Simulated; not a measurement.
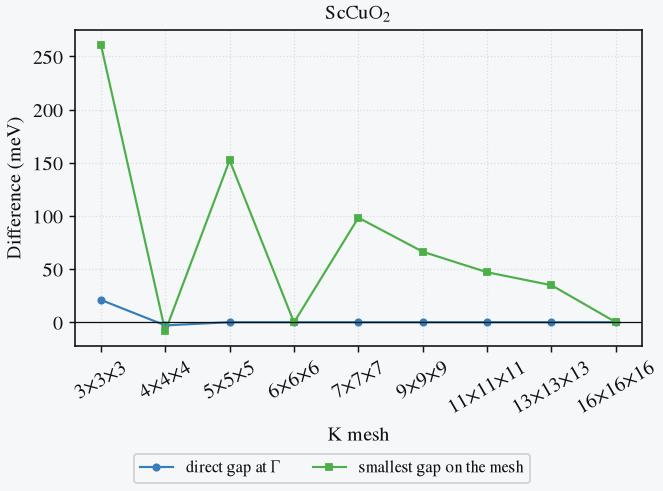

Gaps of ScCuO₂, space group P1 (No. 1), 4 atoms in the cell, atoms moved at random, drawn with an rms of 0.05 Å (a = 5.99 Å, b = 5.99 Å, c = 5.99 Å, α = 31.13°, β = 31.13°, γ = 31.13°) as the k mesh is raised, all else fixed. The plot shows differences from the last run, and for the smallest gap from the finest mesh that holds both band edges. Method: PBEsol, built-in PAW, no spin polarisation, no spin-orbit coupling, 420 eV cutoff, Fermi-Dirac smearing of 0.05 eV.

**Which k mesh is enough for 10 meV?**

The direct gap at Γ starts +21 meV from the last run and stays within 10 meV of it from 4×4×4 on. The smallest gap needs the band edges (L and L1) on the mesh. The meshes that have them give 2.201 eV (4×4×4), 2.209 eV (6×6×6) and 2.209 eV (16×16×16), the last being the best value; the others give 2.470 eV (3×3×3), 2.362 eV (5×5×5), 2.308 eV (7×7×7), 2.276 eV (9×9×9), 2.256 eV (11×11×11) and 2.244 eV (13×13×13).

```csv
k mesh,direct gap at Γ (eV),smallest gap on the mesh (eV)
3×3×3,3.349,2.470
4×4×4,3.325,2.201
5×5×5,3.328,2.362
6×6×6,3.328,2.209
7×7×7,3.328,2.308
9×9×9,3.328,2.276
11×11×11,3.328,2.256
13×13×13,3.328,2.244
16×16×16,3.328,2.209
```

The PAW data sets were made with another functional. LDA, GGA and most meta-GGA functionals understate gaps.

Run times: 9 timed runs behind this took 2.4 s to 3.5 min of wall time each (median 16 s), on 2 threads of Intel Xeon at 2.5 GHz (Skylake/Cascade Lake). Launch command: `dft run input.yaml --threads 2 --pin off --max-ram 5632MiB --backend cpu --events-out ev --progress --plain --runs-dir out`. The hosts were shared with other jobs. The program was a development build.
